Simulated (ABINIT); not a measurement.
**Optical-spectrum calculation of Eu (part 3 of 3)**

Eu (Im-3m, 1 atom in the cell); Kohn-Sham DFT of a periodic cell, PBE, PseudoDojo NC SR PBE v0.4 lanthanides 3+ (4f in core; v0.4.1 standard for the other elements), spin-polarised (ABINIT 10.8.3); cutoff 571.44 eV, 10×10×10 k-mesh, fermi-dirac of 0.136 eV, collinear spins. The structure derives from an entry of the Crystallography Open Database.

Geometry of the input (Å; fractional positions):
```
-2.3030  2.3030  2.3030
2.3030  -2.3030  2.3030
2.3030  2.3030  -2.3030
Eu 0.0000  0.0000  0.0000
```

What the program printed, continued:
```
           shiftk      5.00000000E-01  5.00000000E-01 -5.00000000E-01
          spgroup         229
           spinat      0.0000000000E+00  0.0000000000E+00  7.0000000000E+00
           tolvrs1     1.00000000E-12
           tolvrs2     0.00000000E+00
           tolvrs3     0.00000000E+00
           tolwfr1     0.00000000E+00
           tolwfr2     1.00000000E-12
           tolwfr3     0.00000000E+00
           tsmear      4.99790782E-03 Hartree
            typat      1
         wfk_task1          0
         wfk_task2          0
         wfk_task3          7
                       outvars : Printing only first  50 k-points.
            znucl       63.00000

================================================================================

 chkinp: Checking input parameters for consistency, jdtset=   1.

 chkinp: Checking input parameters for consistency, jdtset=   2.

 chkinp: Checking input parameters for consistency, jdtset=   3.

================================================================================
== DATASET  1 ==================================================================

--- !DatasetInfo
iteration_state: {dtset: 1, }
dimensions: {natom: 1, nkpt: 70, mband: 15, nsppol: 2, nspinor: 1, nspden: 2, mpw: 1532, }
cutoff_energies: {ecut:  21.0, pawecutdg:  -1.0, }
electrons: {nelect:   1.10000000E+01, charge:   0.00000000E+00, occopt:   3.00000000E+00, tsmear:   4.99790782E-03, }
meta: {optdriver: 0, ionmov: 0, optcell: 0, iscf: 7, paral_kgb: 0, }
...

 Exchange-correlation functional for the present dataset will be:
  GGA: Perdew-Burke-Ernzerhof functional - ixc=11
  J.P.Perdew, K.Burke, M.Ernzerhof, PRL 77, 3865 (1996)

 Real(R)+Recip(G) space primitive vectors, cartesian coordinates (Bohr,Bohr^-1):
 R(1)= -4.3520393  4.3520393  4.3520393  G(1)=  0.0000000  0.1148887  0.1148887
 R(2)=  4.3520393 -4.3520393  4.3520393  G(2)=  0.1148887  0.0000000  0.1148887
 R(3)=  4.3520393  4.3520393 -4.3520393  G(3)=  0.1148887  0.1148887  0.0000000
 Unit cell volume ucvol=  3.2971477E+02 bohr^3
 Angles (23,13,12)=  1.09471221E+02  1.09471221E+02  1.09471221E+02 degrees

 getcut: wavevector=  0.0000  0.0000  0.0000  ngfft=  32  32  32
         ecut(hartree)=     21.000   => boxcut(ratio)=   2.05990

--- Pseudopotential description ------------------------------------------------
- pspini: atom type   1  psp file is ./Eu.upf
  63.00000  11.00000  180302                  znucl, zion, pspdat
12 -101130 3 -1 1742                          pspcod,pspxc,lmax,lloc,mmax
     nproj     2     2     2     1

   3.19846593E+02                                ecore*ucvol(ha*bohr**3)
--------------------------------------------------------------------------------

================================================================================

--- !BeginCycle
iteration_state: {dtset: 1, }
solver: {iscf: 7, nstep: 80, nline: 4, wfoptalg: 0, }
tolerances: {tolvrs: 1.00E-12, }
...

     iter   Etot(hartree)      deltaE(h)  residm     vres2   difmagsph maxmagsph
 ETOT  1  -40.816615870575    -4.082E+01 6.061E-02 6.522E+01 5.107E-01 5.107E-01
 ETOT  2  -40.840112164971    -2.350E-02 1.849E-02 1.455E+01 2.089E-01 3.018E-01
 ETOT  3  -40.844222574418    -4.110E-03 2.336E-03 1.686E+00 1.156E-01 1.861E-01
 ETOT  4  -40.845312212659    -1.090E-03 2.624E-03 4.255E-01 8.278E-02 1.033E-01
 ETOT  5  -40.845560726748    -2.485E-04 2.143E-03 1.441E-01 4.079E-02 6.255E-02
 ETOT  6  -40.845652714288    -9.199E-05 1.069E-03 4.102E-02 3.030E-02 3.225E-02
 ETOT  7  -40.845679723614    -2.701E-05 1.409E-03 2.423E-03 2.244E-02 9.807E-03
 ETOT  8  -40.845681205376    -1.482E-06 2.459E-04 3.568E-04 4.492E-03 5.316E-03
 ETOT  9  -40.845681618211    -4.128E-07 2.717E-04 1.111E-04 2.576E-03 2.739E-03
 ETOT 10  -40.845681763032    -1.448E-07 6.897E-05 1.747E-05 2.103E-03 6.365E-04
 ETOT 11  -40.845681772971    -9.939E-09 8.653E-05 2.312E-07 6.146E-04 2.186E-05
 ETOT 12  -40.845681772987    -1.560E-11 4.709E-05 2.021E-08 5.709E-05 3.522E-05
 ETOT 13  -40.845681773014    -2.708E-11 5.863E-05 2.169E-09 2.899E-05 6.233E-06
 ETOT 14  -40.845681773015    -8.313E-13 2.885E-05 5.813E-11 8.472E-06 2.240E-06
 ETOT 15  -40.845681773015    -3.908E-13 3.671E-05 2.123E-12 1.601E-06 6.384E-07
 ETOT 16  -40.845681773015    -9.948E-14 1.814E-05 2.176E-13 3.766E-07 2.618E-07

 At SCF step   16       vres2   =  2.18E-13 < tolvrs=  1.00E-12 =>converged.

 Cartesian components of stress tensor (hartree/bohr^3)
  sigma(1 1)=  2.58568747E-04  sigma(3 2)=  0.00000000E+00
  sigma(2 2)=  2.58568747E-04  sigma(3 1)=  0.00000000E+00
  sigma(3 3)=  2.58568747E-04  sigma(2 1)=  0.00000000E+00

--- !ResultsGS
iteration_state: {dtset: 1, }
comment   : Summary of ground state results
lattice_vectors:
- [ -4.3520393,   4.3520393,   4.3520393, ]
- [  4.3520393,  -4.3520393,   4.3520393, ]
- [  4.3520393,   4.3520393,  -4.3520393, ]
lattice_lengths: [   7.53795,    7.53795,    7.53795, ]
lattice_angles: [109.471, 109.471, 109.471, ] # degrees, (23, 13, 12)
lattice_volume:   3.2971477E+02
convergence: {deltae: -9.948E-14, res2:  2.176E-13, residm:  1.814E-05, diffor: null, }
etotal    :  -4.08456818E+01
entropy   :   0.00000000E+00
fermie    :   1.51221533E-01
cartesian_stress_tensor: # hartree/bohr^3
- [  2.58568747E-04,   0.00000000E+00,   0.00000000E+00, ]
- [  0.00000000E+00,   2.58568747E-04,   0.00000000E+00, ]
- [  0.00000000E+00,   0.00000000E+00,   2.58568747E-04, ]
pressure_GPa:  -7.6074E+00
xred      :
- [  0.0000E+00,   0.0000E+00,   0.0000E+00, Eu]
cartesian_forces: # hartree/bohr
- [ -0.00000000E+00,  -0.00000000E+00,  -0.00000000E+00, ]
force_length_stats: {min:   0.00000000E+00, max:   0.00000000E+00, mean:   0.00000000E+00, }
...

 Integrated electronic and magnetization densities in atomic spheres:
 ------------------------------------------------------------------------------------------------------------
 Radius=ratsph(iatom), smearing ratsm=  0.0000. Diff(up-dn)=approximate z local magnetic moment.
    Atom    Radius    up_density   dn_density  Total(up+dn)  Diff(up-dn)
    1 Eu   2.00000     3.513784     3.513783      7.027567     0.000000
 ------------------------------------------------------------------------------------------------------------
  Sum:                 3.513784     3.513783      7.027567     0.000000
 Total magnetization (from the atomic spheres):                0.000000
 Total magnetization (exact up - dn):                          0.000001

================================================================================

 ----iterations are completed or convergence reached----

 Mean square residual over all n,k,spin=   29.370E-09; max=  18.136E-06
 reduced coordinates (array xred) for    1 atoms
       0.000000000000      0.000000000000      0.000000000000
 rms dE/dt=  0.0000E+00; max dE/dt=  0.0000E+00; dE/dt below (all hartree)
    1       0.000000000000      0.000000000000      0.000000000000

 cartesian coordinates (angstrom) at end:
    1      0.00000000000000     0.00000000000000     0.00000000000000

 cartesian forces (hartree/bohr) at end:
    1     -0.00000000000000    -0.00000000000000    -0.00000000000000
 frms,max,avg= 0.0000000E+00 0.0000000E+00   0.000E+00  0.000E+00  0.000E+00 h/b

 cartesian forces (eV/Angstrom) at end:
    1     -0.00000000000000    -0.00000000000000    -0.00000000000000
 frms,max,avg= 0.0000000E+00 0.0000000E+00   0.000E+00  0.000E+00  0.000E+00 e/A
 length scales=  1.000000000000  1.000000000000  1.000000000000 bohr
              =  0.529177210544  0.529177210544  0.529177210544 angstroms
 Fermi (or HOMO) energy (hartree) =   0.15122   Average Vxc (hartree)=  -0.30878
 Magnetization (Bohr magneton)=  1.43224295E-06
 Total spin up =  5.50000072E+00   Total spin down =  5.49999928E+00
 Eigenvalues (hartree) for nkpt=  70  k points, SPIN UP:
 kpt#   1, nband= 15, wtk=  0.00400, kpt= -0.0250 -0.0250  0.0750 (reduced coord)
  -1.45690   -0.65993   -0.65964   -0.65964    0.00717    0.19273    0.19273    0.19708
   0.24592    0.24592    0.47614    0.47960    0.47960    0.62364    0.62364
      occupation numbers for kpt#   1
   1.00000    1.00000    1.00000    1.00000    1.00000    0.00025    0.00025    0.00010
   0.00000    0.00000    0.00000    0.00000    0.00000    0.00000    0.00000
 prteigrs : prtvol=0 or 1, do not print more k-points.

 Eigenvalues (hartree) for nkpt=  70  k points, SPIN DOWN:
 kpt#   1, nband= 15, wtk=  0.00400, kpt= -0.0250 -0.0250  0.0750 (reduced coord)
  -1.45690   -0.65993   -0.65964   -0.65964    0.00717    0.19273    0.19273    0.19708
   0.24592    0.24592    0.47614    0.47960    0.47960    0.62364    0.62364
      occupation numbers for kpt#   1
   1.00000    1.00000    1.00000    1.00000    1.00000    0.00025    0.00025    0.00010
   0.00000    0.00000    0.00000    0.00000    0.00000    0.00000    0.00000
 prteigrs : prtvol=0 or 1, do not print more k-points.

--- !EnergyTerms
iteration_state     : {dtset: 1, }
comment             : Components of total free energy in Hartree
kinetic             :  9.46868210619931E+00
hartree             :  6.74780110792175E+00
xc                  : -1.00443616003811E+01
Ewald energy        : -2.52954546465089E+01
psp_core            :  9.70070554991795E-01
local_psp           : -2.47660270651060E+01
non_local_psp       :  2.08007965236821E+00
internal            : -4.08392098905149E+01
'-kT*entropy'       : -6.47188250052173E-03
total_energy        : -4.08456817730154E+01
total_energy_eV     : -1.11146762320595E+03
band_energy         : -6.55673479927316E+00
...

 Cartesian components of stress tensor (hartree/bohr^3)
  sigma(1 1)=  2.58568747E-04  sigma(3 2)=  0.00000000E+00
  sigma(2 2)=  2.58568747E-04  sigma(3 1)=  0.00000000E+00
  sigma(3 3)=  2.58568747E-04  sigma(2 1)=  0.00000000E+00

-Cartesian components of stress tensor (GPa)         [Pressure= -7.6074E+00 GPa]
- sigma(1 1)=  7.60735518E+00  sigma(3 2)=  0.00000000E+00
- sigma(2 2)=  7.60735518E+00  sigma(3 1)=  0.00000000E+00
- sigma(3 3)=  7.60735518E+00  sigma(2 1)=  0.00000000E+00

================================================================================
== DATASET  2 ==================================================================

--- !DatasetInfo
iteration_state: {dtset: 2, }
dimensions: {natom: 1, nkpt: 70, mband: 18, nsppol: 2, nspinor: 1, nspden: 2, mpw: 1532, }
cutoff_energies: {ecut:  21.0, pawecutdg:  -1.0, }
electrons: {nelect:   1.10000000E+01, charge:   0.00000000E+00, occopt:   3.00000000E+00, tsmear:   4.99790782E-03, }
meta: {optdriver: 0, ionmov: 0, optcell: 0, iscf: -3, paral_kgb: 0, }
...

 mkfilename : getden/=0, take file _DEN from output of DATASET   1.

 Exchange-correlation functional for the present dataset will be:
  GGA: Perdew-Burke-Ernzerhof functional - ixc=11
  J.P.Perdew, K.Burke, M.Ernzerhof, PRL 77, 3865 (1996)

 Real(R)+Recip(G) space primitive vectors, cartesian coordinates (Bohr,Bohr^-1):
 R(1)= -4.3520393  4.3520393  4.3520393  G(1)=  0.0000000  0.1148887  0.1148887
 R(2)=  4.3520393 -4.3520393  4.3520393  G(2)=  0.1148887  0.0000000  0.1148887
 R(3)=  4.3520393  4.3520393 -4.3520393  G(3)=  0.1148887  0.1148887  0.0000000
 Unit cell volume ucvol=  3.2971477E+02 bohr^3
 Angles (23,13,12)=  1.09471221E+02  1.09471221E+02  1.09471221E+02 degrees

 getcut: wavevector=  0.0000  0.0000  0.0000  ngfft=  32  32  32
         ecut(hartree)=     21.000   => boxcut(ratio)=   2.05990
--------------------------------------------------------------------------------

================================================================================

--- !BeginCycle
iteration_state: {dtset: 2, }
solver: {iscf: -3, nstep: 120, nline: 4, wfoptalg: 0, }
tolerances: {tolwfr: 1.00E-12, }
...

     iter   Etot(hartree)      deltaE(h)  residm     vres2   difmagsph maxmagsph

 SPIN UP channel
 Non-SCF case, kpt    1 ( -0.02500 -0.02500  0.07500), residuals and eigenvalues=
  8.05E-13  2.45E-13  2.48E-13  1.36E-13  2.56E-13  2.94E-13  4.58E-13  1.69E-13
  1.75E-13  4.82E-13  5.10E-13  5.38E-13  4.00E-13  5.89E-13  9.83E-13  4.47E-13
  3.17E-11  1.20E-10
 -1.4569E+00 -6.5993E-01 -6.5964E-01 -6.5964E-01  7.1674E-03  1.9273E-01
  1.9273E-01  1.9708E-01  2.4592E-01  2.4592E-01  4.7614E-01  4.7960E-01
  4.7960E-01  6.2364E-01  6.2364E-01  6.3577E-01  6.9262E-01  6.9262E-01
 prteigrs : prtvol=0 or 1, do not print more k-points.

 SPIN DOWN channel
 Non-SCF case, kpt    1 ( -0.02500 -0.02500  0.07500), residuals and eigenvalues=
  8.05E-13  2.45E-13  2.47E-13  1.36E-13  2.56E-13  2.94E-13  4.58E-13  1.69E-13
  1.75E-13  4.82E-13  5.10E-13  5.39E-13  4.00E-13  5.89E-13  9.83E-13  4.47E-13
  3.17E-11  1.20E-10
 -1.4569E+00 -6.5993E-01 -6.5964E-01 -6.5964E-01  7.1675E-03  1.9273E-01
  1.9273E-01  1.9708E-01  2.4592E-01  2.4592E-01  4.7614E-01  4.7960E-01
  4.7960E-01  6.2364E-01  6.2364E-01  6.3577E-01  6.9262E-01  6.9262E-01
 prteigrs : prtvol=0 or 1, do not print more k-points.

--- !ResultsGS
iteration_state: {dtset: 2, }
comment   : Summary of ground state results
lattice_vectors:
- [ -4.3520393,   4.3520393,   4.3520393, ]
- [  4.3520393,  -4.3520393,   4.3520393, ]
- [  4.3520393,   4.3520393,  -4.3520393, ]
lattice_lengths: [   7.53795,    7.53795,    7.53795, ]
lattice_angles: [109.471, 109.471, 109.471, ] # degrees, (23, 13, 12)
lattice_volume:   3.2971477E+02
convergence: {deltae:  0.000E+00, res2:  0.000E+00, residm:  9.976E-13, diffor:  0.000E+00, }
etotal    :  -4.08456818E+01
entropy   :   0.00000000E+00
fermie    :   1.51221533E-01
cartesian_stress_tensor: null
pressure_GPa: null
xred      :
- [  0.0000E+00,   0.0000E+00,   0.0000E+00, Eu]
cartesian_forces: null
force_length_stats: {min: null, max: null, mean: null, }
...

 Integrated electronic and magnetization densities in atomic spheres:
 ------------------------------------------------------------------------------------------------------------
 Radius=ratsph(iatom), smearing ratsm=  0.0000. Diff(up-dn)=approximate z local magnetic moment.
    Atom    Radius    up_density   dn_density  Total(up+dn)  Diff(up-dn)
    1 Eu   2.00000     3.513784     3.513783      7.027567     0.000000
 ------------------------------------------------------------------------------------------------------------
  Sum:                 3.513784     3.513783      7.027567     0.000000
 Total magnetization (from the atomic spheres):                0.000000
 Total magnetization (exact up - dn):                          0.000001

================================================================================

 ----iterations are completed or convergence reached----

 Mean square residual over all n,k,spin=   41.393E-14; max=  99.760E-14
 reduced coordinates (array xred) for    1 atoms
       0.000000000000      0.000000000000      0.000000000000

 cartesian coordinates (angstrom) at end:
    1      0.00000000000000     0.00000000000000     0.00000000000000
 length scales=  1.000000000000  1.000000000000  1.000000000000 bohr
              =  0.529177210544  0.529177210544  0.529177210544 angstroms
 Eigenvalues (hartree) for nkpt=  70  k points, SPIN UP:
 kpt#   1, nband= 18, wtk=  0.00400, kpt= -0.0250 -0.0250  0.0750 (reduced coord)
  -1.45690   -0.65993   -0.65964   -0.65964    0.00717    0.19273    0.19273    0.19708
   0.24592    0.24592    0.47614    0.47960    0.47960    0.62364    0.62364    0.63577
   0.69262    0.69262
      occupation numbers for kpt#   1
   1.00000    1.00000    1.00000    1.00000    1.00000    0.00025    0.00025    0.00010
   0.00000    0.00000    0.00000    0.00000    0.00000    0.00000    0.00000    0.00000
   0.00000    0.00000
 prteigrs : prtvol=0 or 1, do not print more k-points.

 Eigenvalues (hartree) for nkpt=  70  k points, SPIN DOWN:
 kpt#   1, nband= 18, wtk=  0.00400, kpt= -0.0250 -0.0250  0.0750 (reduced coord)
  -1.45690   -0.65993   -0.65964   -0.65964    0.00717    0.19273    0.19273    0.19708
   0.24592    0.24592    0.47614    0.47960    0.47960    0.62364    0.62364    0.63577
   0.69262    0.69262
      occupation numbers for kpt#   1
   1.00000    1.00000    1.00000    1.00000    1.00000    0.00025    0.00025    0.00010
   0.00000    0.00000    0.00000    0.00000    0.00000    0.00000    0.00000    0.00000
   0.00000    0.00000
 prteigrs : prtvol=0 or 1, do not print more k-points.

--- !EnergyTerms
iteration_state     : {dtset: 2, }
comment             : Components of total free energy in Hartree
kinetic             :  9.46868215636778E+00
hartree             :  6.74780110792175E+00
xc                  : -1.00443616003811E+01
Ewald energy        : -2.52954546465089E+01
psp_core            :  9.70070554991795E-01
local_psp           : -2.47660270651060E+01
non_local_psp       :  2.08007966952904E+00
internal            : -4.08392098231856E+01
'-kT*entropy'       : -6.47188249589980E-03
total_energy        : -4.08456817056815E+01
...

--- !EnergyTermsDC
iteration_state     : {dtset: 2, }
comment             : '"Double-counting" decomposition of free energy'
band_energy         : -6.55673479963263E+00
Ewald energy        : -2.52954546465089E+01
psp_core            :  9.70070554991795E-01
xc_dc               : -9.95709099937195E+00
internal            : -4.08392098905217E+01
'-kT*entropy'       : -6.47188249589980E-03
total_energy_dc     : -4.08456817730176E+01
...

================================================================================
== DATASET  3 ==================================================================

--- !DatasetInfo
iteration_state: {dtset: 3, }
dimensions: {natom: 1, nkpt: 70, mband: 14, nsppol: 2, nspinor: 1, nspden: 2, mpw: 1532, }
cutoff_energies: {ecut:  21.0, pawecutdg:  -1.0, }
electrons: {nelect:   1.10000000E+01, charge:   0.00000000E+00, occopt:   3.00000000E+00, tsmear:   4.99790782E-03, }
meta: {optdriver: 8, wfk_task: 7, }
...

 mkfilename : getwfk/=0, take file _WFK from output of DATASET   2.

 Exchange-correlation functional for the present dataset will be:
  GGA: Perdew-Burke-Ernzerhof functional - ixc=11
  J.P.Perdew, K.Burke, M.Ernzerhof, PRL 77, 3865 (1996)

--------------------------------------------------------------------------------

 Computation of velocity matrix elements (DDK)

 Parameters extracted from the Abinit header:
    ecut:     21.0
    nkpt:    2000
    mband:   18
    nsppol:  2
    nspinor: 1
    useylm:  0
    inclvkb: 2
    bmin: 1, bmax: 18
    Computing diagonal and off-diagonal matrix elements
    Between band index bmin: 1, bmax: 18

== END DATASET(S) ==============================================================
================================================================================

 -outvars: echo values of variables after computation  --------
            acell      1.0000000000E+00  1.0000000000E+00  1.0000000000E+00 Bohr
           etotal1    -4.0845681773E+01
           etotal2    -4.0845681773E+01
           etotal3     0.0000000000E+00
            fcart1    -0.0000000000E+00 -0.0000000000E+00 -0.0000000000E+00
            fcart3     0.0000000000E+00  0.0000000000E+00  0.0000000000E+00
            rprim     -4.3520392650E+00  4.3520392650E+00  4.3520392650E+00
                       4.3520392650E+00 -4.3520392650E+00  4.3520392650E+00
                       4.3520392650E+00  4.3520392650E+00 -4.3520392650E+00
           strten1     2.5856874711E-04  2.5856874711E-04  2.5856874711E-04
                       0.0000000000E+00  0.0000000000E+00  0.0000000000E+00
           strten3     0.0000000000E+00  0.0000000000E+00  0.0000000000E+00
                       0.0000000000E+00  0.0000000000E+00  0.0000000000E+00
 Calculation completed.
```

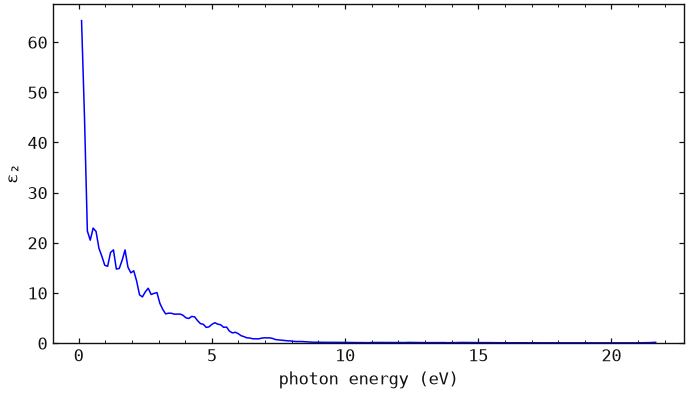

Figure 1. Imaginary part of the dielectric function (first component that the program prints). The highest peak, 64.3, lies at 0.11 eV.

Results in brief:

```tsv
quantity	value
outcome	converged
space group (tolerance 0.01 Å)	Im-3m (229)
electrons treated	11
free energy	−1111.4676 eV
Fermi energy of the self-consistent step	4.115 eV
net moment of the cell	0.00 μB
pressure	−7.61 GPa
largest force (length of the vector)	under 0.001 eV/Å
wall time	4.5 min
peak memory	1.9 GiB
```

Remarks:

Points of doubt noted for this run: cutoff too low for stress; no intraband term. The cell is under a tension of 7.6 GPa at this level, so it is not at its volume of zero pressure.

Hardware: one thread of Arm Neoverse V1. The host was shared with other jobs.
